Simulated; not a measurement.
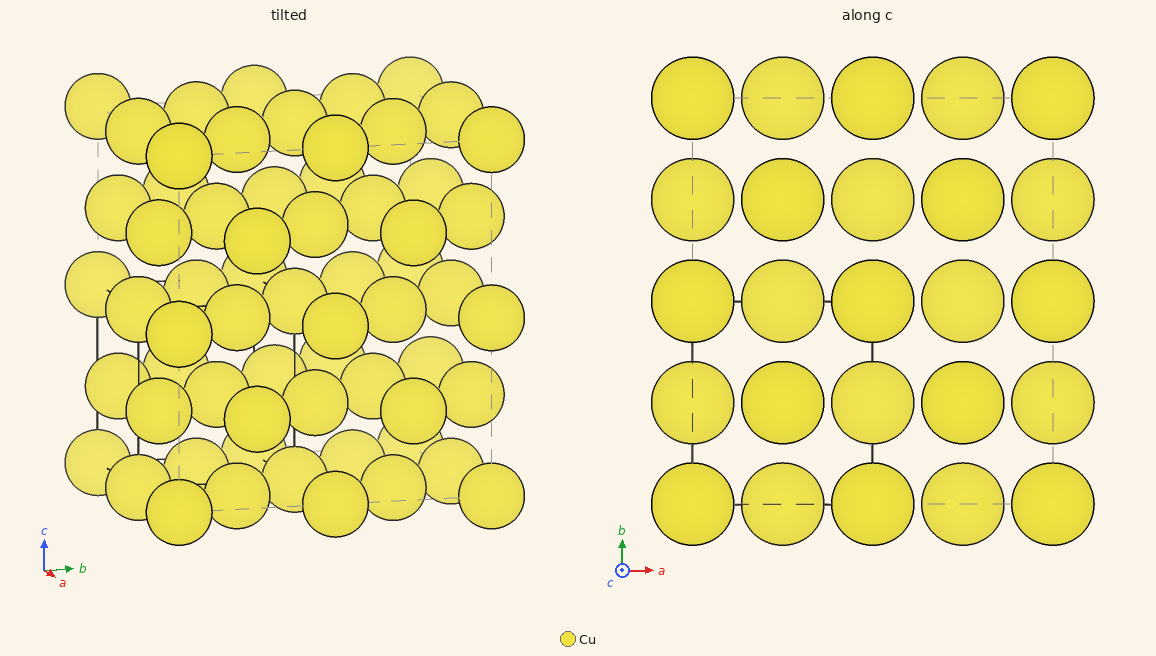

Spheres-only drawing of the structure, looking slightly off an axis and along the c axis. 2×2×2 cells are drawn; the solid outline is the conventional unit cell. Cell: a = 3.208 Å, b = 3.615 Å, c = 4.022 Å, α = 90.00°, β = 90.00°, γ = 90.00°.

Describe the arrangement of the atoms.

The element is copper. The atoms follow space group Fmmm (No. 69); the Bravais lattice is face-centred orthorhombic. The cell holds four atoms.

Starting structure: a structure as deposited in the Crystallography Open Database. The cell was then strained or its atoms displaced on purpose. An electronic-structure calculation with the program was run on it.

Run time: the PBEsol single point behind this took 9.8 s (wall time) on one thread of Intel Xeon 6975P-C (Granite Rapids), with a peak memory of 0.59 GiB. The host was shared, so the time is rough. The program was a development build.
